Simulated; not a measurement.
# A point defect in GaAs: what the electrons do

Supercell: a = 11.99 Å, b = 11.99 Å, c = 11.99 Å, α = 60.00°, β = 60.00°, γ = 60.00°.

Method: DFT PBE, scalar-relativistic, plane waves, PAW.

Core electrons are frozen (PAW), so the maps are meaningful between the atoms, not at the nuclei.

### 1. The defect

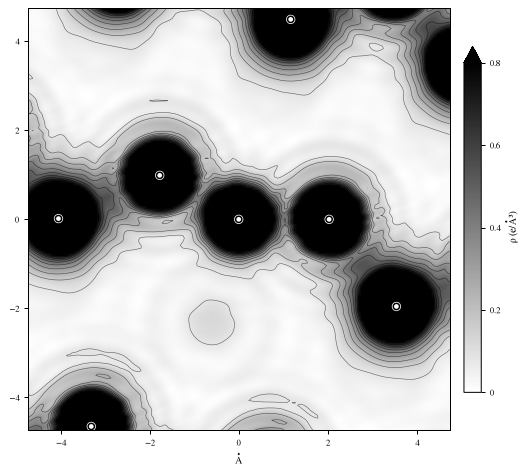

A point defect in GaAs, in a 54-site supercell (relaxed): valence pseudo-density, on a plane through the defect site (centre) and two of its neighbours; periodic copies of the defect may show near the edges. Circles mark nuclei.

Host space group F-43m; k mesh 1×1×1 (Γ alone, too coarse to place levels well against the band edges), Gaussian smearing of 0.05 eV; spin-polarised. The defect started at one place with small seeded moments; other sites and spin states weren't tried.

Q: Which defect is it: a gallium vacancy, F on an arsenic site or interstitial Li?

A: F on an arsenic site: the site holds an atom whose density differs from that of its host twins. Counted by group (filled d shells left out), the cell holds 2 valence electrons more than the perfect one, and no moment.

### 2. States near the Fermi level

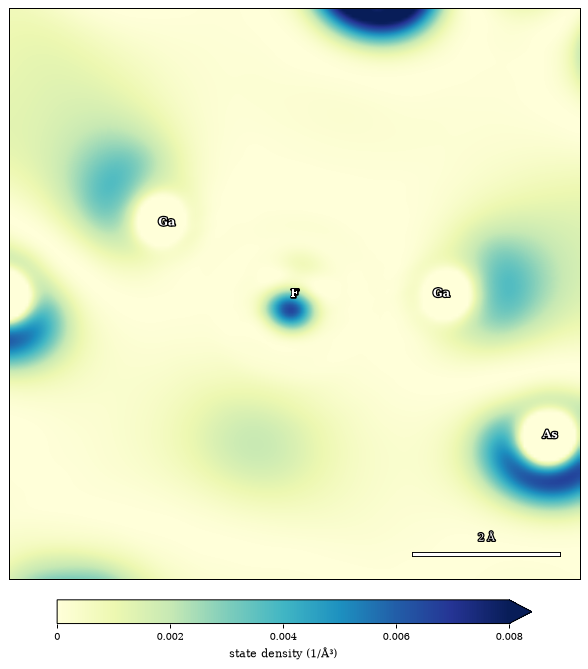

F on an arsenic site in GaAs (54-site supercell, relaxed). Density of the Kohn–Sham states between +0.35 and +0.41 eV from the Fermi level (set midway between the highest filled and lowest empty level), scaled to one electron: a map on a plane through the defect site (centre) and two of its neighbours; periodic copies of the defect may show near the edges.

Q: Is this a localised defect state, and where does it sit?

A: The summed density of these states is spread over much of the cell: under 10 % lies on the five atoms within 3.0 Å of the site, out of 54.
- Shares are sums over atomic cells sized by the Bader volumes.
- Projected on a minimal set of atomic orbitals, a measure other than the cells, its character is Ga 4s (50 %), As 4s (35 %) and Ga 4p (10 %).
- The window holds 2 spin-orbitals, empty.
- The perfect supercell's gap on this k mesh is 0.5 eV (semilocal functionals narrow gaps, and a coarse mesh can miss the band edges).

### 3. Changing the charge

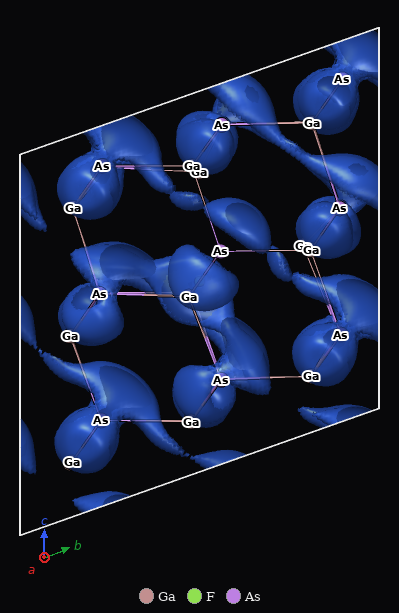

F on an arsenic site in GaAs (54-site supercell, charge +1 at the neutral defect's positions). Change of density from the neutral defect, for each electron removed, positive where density is lost: blue surfaces at +0.0015, none at −0.0015 1/Å³, in the supercell (defect at the centre) seen along the a axis (the regions close to the nuclei are left out). Cores are masked to 0.8 Å (Ga), 0.6 Å (F) and 0.8 Å (As).

Host space group F-43m; k mesh 1×1×1 (Γ alone, too coarse to place levels well against the band edges), Gaussian smearing of 0.05 eV; spin-polarised; the charge is compensated by a uniform background, with no correction for the cell's size. The F atom has relaxed 1.0 Å away from where it was put; distances are from its end position. The defect started at one place with small seeded moments; other sites and spin states weren't tried.

Q: Where does the charge come from or go?

A: The map is the change of the whole density, so it holds the host's screening as well as the carrier: under 10 % of it stands above the even share that like atoms far from the site hold, and under 10 % lies on the five atoms within 3.0 Å of the site, out of 54.
- Shares are sums over atomic cells sized by the Bader volumes.
- Neither charge state keeps a moment in this calculation; in the one with an odd electron count both spins share partly filled bands, which isn't shown to be the ground state.
- The charged cell has no gap at its Fermi level and the moment changes by less than the charge: the charge is exchanged largely with partly filled bands or levels, so in this small cell it isn't a clean charge state of the defect, whatever the isolated defect does.

Run times: 5 timed runs behind this (inputs of 54 atoms) needed 3.9 to 83 s of wall time each (median 75 s), on 8 threads of Intel Xeon 6975P-C (Granite Rapids). Launch command: `dft run input.yaml --threads 8 --pin off --max-ram 16384MiB --backend cpu --events-out ev --progress --plain --runs-dir out`. The machines were shared, so the times are rough. The program was a development build.
